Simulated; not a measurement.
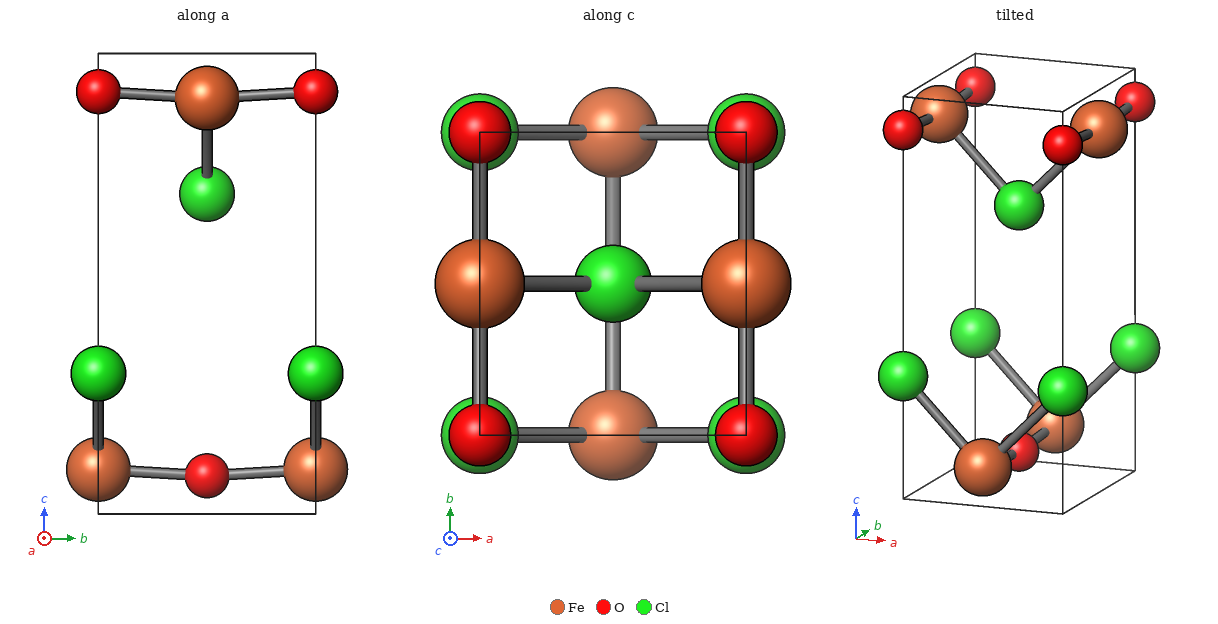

The image is a ball-and-stick drawing of a crystal, viewed along the a axis, along the c axis and slightly off an axis. Thin lines show the conventional unit cell, with boundary atoms drawn in all their periodic places.

Size of the cell: a = 3.304 Å, b = 3.755 Å, c = 7.961 Å, α = 90.00°, β = 90.00°, γ = 90.00°.

Sticks mark Cl–Fe up to 2.95 Å, Fe–O up to 2.37 Å (cut-off distances).

What composition does the cell have?

FeClO. The cell holds 2 Fe, 2 Cl, 2 O, counting shared atoms by their share.

State the space group and its number.

Pmmn (No. 59), with Fe on 2b, O on 2a and Cl on 2a.

What does the coordination shell of Cl look like?

Two Fe in a bent arrangement at about 2.3 Å.

Describe the connectivity.

The contacts within bonding distance build FeClO layers parallel to (001).

The model is a structure as deposited in the Crystallography Open Database, scaled to 100.4 % of the listed volume; its atoms and cell weren't optimised. It was the input of a calculation with the program.

At this level of theory the cell isn't at rest (compressed, at 7 GPa), so its distances can differ from those at equilibrium, the more so the softer the solid.

Cost: the run behind this (6 atoms in its input) took 2.3 min (wall time) on one thread (processor not recorded). The program was a development build.
